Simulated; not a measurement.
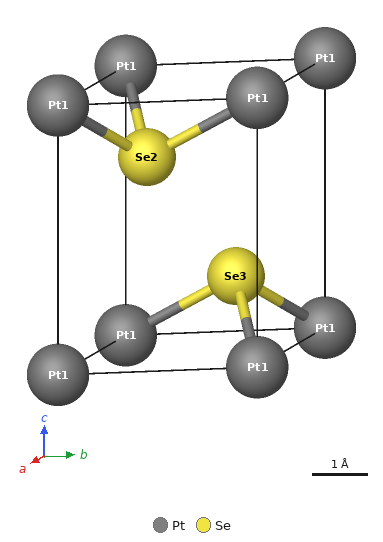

The structure as given in the input (ball-and-stick view of the cell of the calculation, seen slightly off an axis; atoms are numbered from 1 in the order of the input). Near neighbours in the crystal (not all of them lie inside the picture): Pt has 6 Se at 2.49 Å; Se has 3 Pt at 2.49 Å.

# Two runs on PtSe₂

System: PtSe₂ (P-3m1, 3 atoms in the cell).
Method of the first run: Kohn-Sham DFT of a periodic cell, RPBE, built-in PAW, no spin polarisation.

The structure derives from an entry of the Crystallography Open Database. Text and figures count atoms from 1; the logs count them from 0 in places.

### Input, the first run
```yaml
crystal:
  lattice:
    - [3.724, 0.0, 0.0]
    - [-1.862, 3.2250786037, 0.0]
    - [0.0, 0.0, 5.062]
  atoms:
    - { symbol: Pt, position: [0.0, 0.0, 0.0] }
    - { symbol: Se, position: [0.6666666667, 0.3333333333, 0.75] }
    - { symbol: Se, position: [0.3333333333, 0.6666666667, 0.25] }
hamiltonian:
  xc: rpbe
  pseudopotentials: { kind: paw }
kpoints:
  mp_grid: { grid: [8, 8, 5] }
scf:
  occupations: { method: fermi_dirac, width: 0.05 }
output:
  forces: true
  stress: true
  eigenvalues: true
```

Command:
```bash
dft run input.yaml --threads 2 --pin off --max-ram 5120MiB --backend cpu --events-out ev --progress --plain --runs-dir out
```

Hardware: 2 threads of Intel Xeon @ 2.60GHz (Ice Lake), 24 GiB of memory available, shared host.

### Output, shortened to warnings, some set-up lines, iterations and results (the first run)
```
Basis set: ecut = 420 eV, 1205 PW (Γ), exchange–correlation on 50×50×72 points (8 copies of the dense FFT grid, shifted against one another)
Symmetry: 12 space group operations
k-points: 40 of 320
Initial density: superposition of atomic densities (neutral atoms: chi_scale 0, normalization atom), corrected by the library's trained network
[...]
SCF iter   1: F=—  HF=-23487.958970 eV  |F-HF|=—  |Δ(HF+E_count)|=         —  Δρ=2.96e-3  dr2=2.70e-3  ethr=1.77e-3  ⟨swp⟩=6.0  Hψ=4728  notcnv=0
SCF iter   2: F=—  HF=-23487.961842 eV  |F-HF|=—  |Δ(HF+E_count)|=   2.87e-3  Δρ=6.62e-4  dr2=2.83e-4  ethr=5.39e-6  ⟨swp⟩=2.0  Hψ=2557  notcnv=0  defer=5
SCF iter   3: F=—  HF=-23487.961683 eV  |F-HF|=—  |Δ(HF+E_count)|=   1.59e-4  Δρ=2.88e-4  dr2=8.68e-5  ethr=5.65e-7  ⟨swp⟩=2.0  Hψ=2044  notcnv=0  defer=5
SCF iter   4: F=—  HF=-23487.961623 eV  |F-HF|=—  |Δ(HF+E_count)|=   5.94e-5  Δρ=7.42e-5  dr2=3.93e-6  ethr=1.74e-7  ⟨swp⟩=2.0  Hψ=2035  notcnv=0  defer=5
SCF iter   5: F=—  HF=-23487.961621 eV  |F-HF|=—  |Δ(HF+E_count)|=   2.10e-6  Δρ=2.34e-5  dr2=3.89e-7  ethr=7.86e-9  ⟨swp⟩=2.0  Hψ=2040  notcnv=0  defer=5
SCF iter   6: F=-23487.961621 eV  HF=-23487.961621 eV  |F-HF|=2.13e-8  |Δ(HF+E_count)|=   7.57e-8  Δρ=5.17e-6  dr2=1.08e-8  ethr=2.00e-10  ⟨swp⟩=5.4  Hψ=5198  notcnv=0
SCF 1 converged in 6 iterations: F = -23487.961621 eV  dr2 = 1.08e-8
SCF converged after 6 iterations
Free energy (F): -23487.961621 eV
Harris-Foulkes:  -23487.961621 eV  (|F-HF|=2.13e-8)
Internal energy: -23487.956786 eV  (E = F + TS)
E sigma→0 (E₀):  -23487.959204 eV
Entropy (-TS):   -0.004835 eV (-1.612 meV/atom)
Fermi energy:    13.483235 eV
--- Per-component energies (eV) ---
  E_band       = -952.905817
  E_kinetic    = 876.248837
  E_local      = -6787.946993  (includes V_loc(G=0)·N_el)
  E_nonlocal   = -994.724213
  E_hartree    = 3151.164563
  E_xc         = -471.917206
  E_vxc        = -500.633210  (∫ρ·V_xc dr)
  E_paw        = -13302.258922  (= ΣΔE_a)
  E_vpaw       = 151.825403  (= ΣTr[D̂ρ^β])
  E_aug_tail   = -0.000970  (compensation charges beyond the density's cutoff)
  E_ewald      = -5957.935364
  E_core_change = -0.586519  (= ΣΔE_core)
  E_smearing   = -0.004835  (= −TS)
  E_closure    = 0.000000  (closes the sum)
  Σ components = -23487.961621   (vs F -23487.961621, Δ=0.00e0)
--- Forces (eV/Å), atoms counted from 1 ---
  atom   1  Pt    -0.00000000    -0.00000000     0.00000000
  atom   2  Se     0.00000000     0.00000000    -0.64131522
  atom   3  Se    -0.00000000     0.00000000     0.64131522
  max |Σ_I F_I| component: 1.11e-16 eV/Å
--- Stress (GPa, compression-positive) ---
       10.428304      -0.000000      -0.000000
        0.000000      10.428304       0.000000
       -0.000000       0.000000       8.580507
  P = ⅓ Tr σ = 9.8124 GPa (98.124 kbar)
```

For the second run the input was changed thus:
```diff
-  xc: rpbe
+  xc: pbe
-  mp_grid: { grid: [8, 8, 5] }
+  mp_grid: { grid: [5, 5, 3] }
+  write_density: true
+  write_potential: true
+  elf: true
+  volumetric_format: npy
```

How does the second run compare with the first run?

The total energies belong to different methods, so their difference says nothing on which is more stable or more accurate. The pressure goes from 9.81 to 7.21 GPa. The largest force goes from 0.641 to 0.516 eV/Å. The functional changes from RPBE to PBE. The number of SCF iterations is the same. The irreducible k-points go from 40 to 12.

### Output, shortened to warnings, some set-up lines, iterations and results (the second run)
```
Basis set: ecut = 420 eV, 1205 PW (Γ), exchange–correlation on 50×50×72 points (8 copies of the dense FFT grid, shifted against one another)
Symmetry: 12 space group operations
k-points: 12 of 75
Initial density: superposition of atomic densities (neutral atoms: chi_scale 0, normalization atom), corrected by the library's trained network
[...]
SCF iter   1: F=—  HF=-23462.275823 eV  |F-HF|=—  |Δ(HF+E_count)|=         —  Δρ=2.54e-3  dr2=2.37e-3  ethr=1.77e-3  ⟨swp⟩=5.9  Hψ=1411  notcnv=0
SCF iter   2: F=—  HF=-23462.277333 eV  |F-HF|=—  |Δ(HF+E_count)|=   1.51e-3  Δρ=1.18e-3  dr2=7.53e-4  ethr=4.74e-6  ⟨swp⟩=2.2  Hψ=629  notcnv=0
SCF iter   3: F=—  HF=-23462.277482 eV  |F-HF|=—  |Δ(HF+E_count)|=   1.49e-4  Δρ=5.29e-4  dr2=1.32e-4  ethr=1.51e-6  ⟨swp⟩=2.0  Hψ=456  notcnv=0
SCF iter   4: F=—  HF=-23462.277521 eV  |F-HF|=—  |Δ(HF+E_count)|=   3.83e-5  Δρ=9.79e-5  dr2=4.75e-6  ethr=2.64e-7  ⟨swp⟩=2.0  Hψ=491  notcnv=0
SCF iter   5: F=—  HF=-23462.277504 eV  |F-HF|=—  |Δ(HF+E_count)|=   1.63e-5  Δρ=2.60e-5  dr2=6.79e-7  ethr=9.50e-9  ⟨swp⟩=2.0  Hψ=569  notcnv=0
SCF iter   6: F=-23462.277505 eV  HF=-23462.277505 eV  |F-HF|=4.07e-8  |Δ(HF+E_count)|=   1.54e-7  Δρ=1.10e-5  dr2=7.51e-8  ethr=2.00e-10  ⟨swp⟩=9.3  Hψ=2908  notcnv=0
SCF 1 converged in 6 iterations: F = -23462.277505 eV  dr2 = 7.51e-8
SCF converged after 6 iterations
Free energy (F): -23462.277505 eV
Harris-Foulkes:  -23462.277505 eV  (|F-HF|=4.07e-8)
Internal energy: -23462.273280 eV  (E = F + TS)
E sigma→0 (E₀):  -23462.275392 eV
Entropy (-TS):   -0.004224 eV (-1.408 meV/atom)
Fermi energy:    13.502123 eV
--- Per-component energies (eV) ---
  E_band       = -958.513091
  E_kinetic    = 876.281382
  E_local      = -6791.585298  (includes V_loc(G=0)·N_el)
  E_nonlocal   = -990.428568
  E_hartree    = 3150.739680
  E_xc         = -471.361400
  E_vxc        = -500.833929  (∫ρ·V_xc dr)
  E_paw        = -13277.982727  (= ΣΔE_a)
  E_vpaw       = 146.578201  (= ΣTr[D̂ρ^β])
  E_aug_tail   = -0.000985  (compensation charges beyond the density's cutoff)
  E_ewald      = -5957.935364
  E_smearing   = -0.004224  (= −TS)
  E_closure    = -0.000000  (closes the sum)
  Σ components = -23462.277505   (vs F -23462.277505, Δ=0.00e0)
--- Forces (eV/Å), atoms counted from 1 ---
  atom   1  Pt    -0.00000000    -0.00000000     0.00000000
  atom   2  Se     0.00000000    -0.00000000    -0.51605923
  atom   3  Se    -0.00000000     0.00000000     0.51605923
  max |Σ_I F_I| component: 5.26e-30 eV/Å
--- Stress (GPa, compression-positive) ---
        8.081421      -0.000000      -0.000000
       -0.000000       8.081421       0.000000
       -0.000000       0.000000       5.468512
  P = ⅓ Tr σ = 7.2105 GPa (72.105 kbar)
```

### The two runs side by side

| quantity | the first run | the second run |
| --- | --- | --- |
| outcome | converged | converged |
| free energy per atom (eV) | −7829.3205 | −7820.7592 |
| energy per atom, smearing taken to zero (eV) | −7829.3197 | −7820.7585 |
| gap on the mesh (eV) | 0.00 | 0.00 |
| pressure (GPa) | 9.81 | 7.21 |
| largest force (eV/Å) | 0.641 | 0.516 |
| SCF iterations | 6 | 6 |
| irreducible k-points | 40 | 12 |
| plane waves at Γ | 1205 | 1205 |
| wall time (shared host) | 1.6 s | 0.9 s |

For both runs: Spin–orbit coupling is left out, which matters for Pt. For the first run: Points of doubt noted for this run: forces on files of another functional. The cell is under a pressure of 9.8 GPa at this level, so it is not at its volume of zero pressure. For the second run: The cell is under a pressure of 7.2 GPa at this level, so it is not at its volume of zero pressure.
